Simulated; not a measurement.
```yaml
crystal:
  lattice:
    - [3.37569, 0.00000, 0.00000]
    - [0.00000, 3.37569, 0.00000]
    - [0.00000, 0.00000, 3.37569]
  atoms:
    - { symbol: Zr, position: [0.50000, 0.50000, 0.50000] }
    - { symbol: Ru, position: [0.00000, 0.00000, 0.00000] }
```

Space group Pm-3m; changed on purpose from its base cell (volume × 1.10); computed pressure about −14 GPa in this cell; computed without spin polarisation.

These are results of an electronic-structure code, DFT PBE, scalar-relativistic, plane waves, PAW, not measurements.

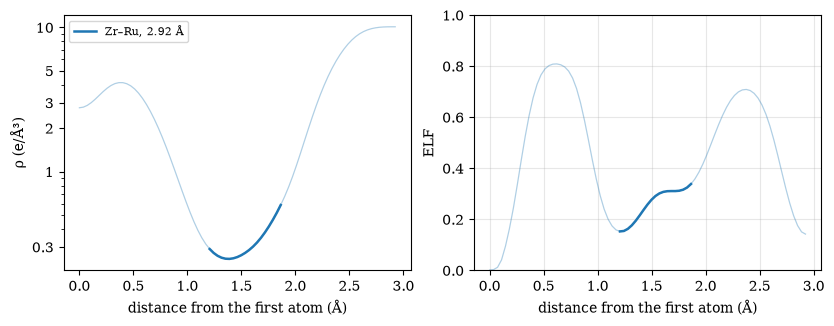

ZrRu. Valence electron density and electron localisation function along straight lines between neighbouring atoms. Thin, pale parts lie inside the atomic spheres.

The density is the valence pseudo-density of a PAW calculation; it isn't the true density close to the nuclei.

**What can be read from the curves?**

Zr–Ru (2.92 Å): ρ at the midpoint is about 0.26 e/Å³; the ELF is about 0.25 at the midpoint: no shared electron pair shows on this line.

Cost: the PBE single point behind this (2 atoms in its input) took 5.2 s of wall time on one thread of Arm Neoverse V1. Launch command: `dft run input.yaml --threads 1 --pin off --max-ram 2560MiB --backend cpu --events-out ev --progress --plain --runs-dir out`. The host was shared with other jobs. The program was a development build.
